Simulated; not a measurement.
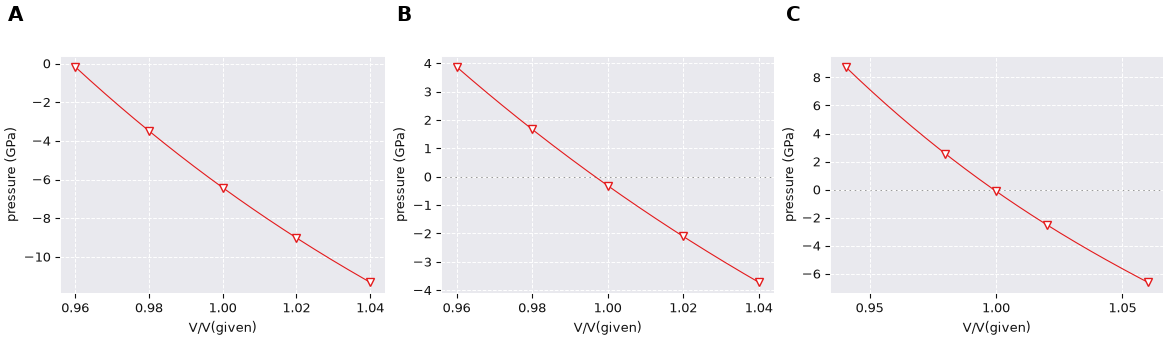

Each panel shows the pressure against V/V(given) for one of these solids: ScCu, Pm-3m (No. 221), 17.0 Å³/atom; TiGa, P4/mmm (No. 123), 15.5 Å³/atom; ZnNi, Pm-3m (No. 221), 12.1 Å³/atom.

Method: periodic Kohn-Sham DFT of a crystal at fixed atoms, scaled to the stated factor times the given cell; pressure positive in compression. Level: r2SCAN.

Match the panels to the solids.

A is ZnNi (pressure from −11.3 GPa to −0.2 GPa); B is ScCu (pressure from −3.720 GPa to 3.875 GPa); C is TiGa (pressure from −6.6 GPa to 8.8 GPa).

For ScCu, limits of the calculation: PAW files made with PBE.

For TiGa, limits of the calculation: shape and atomic fractions are frozen while scaling, which makes layered, chain and framework solids too stiff.

For ZnNi, limits of the calculation: PAW files made with PBE; the volumes run don't bracket the minimum of the energy, so any equilibrium value is extrapolated; run without spin, though Ni often carries a moment.

Cost: 15 timed runs behind this (inputs of 2 atoms) needed 9.2 to 66 s of wall time each (median 10 s), on one thread (processor not recorded). The program was a development build.
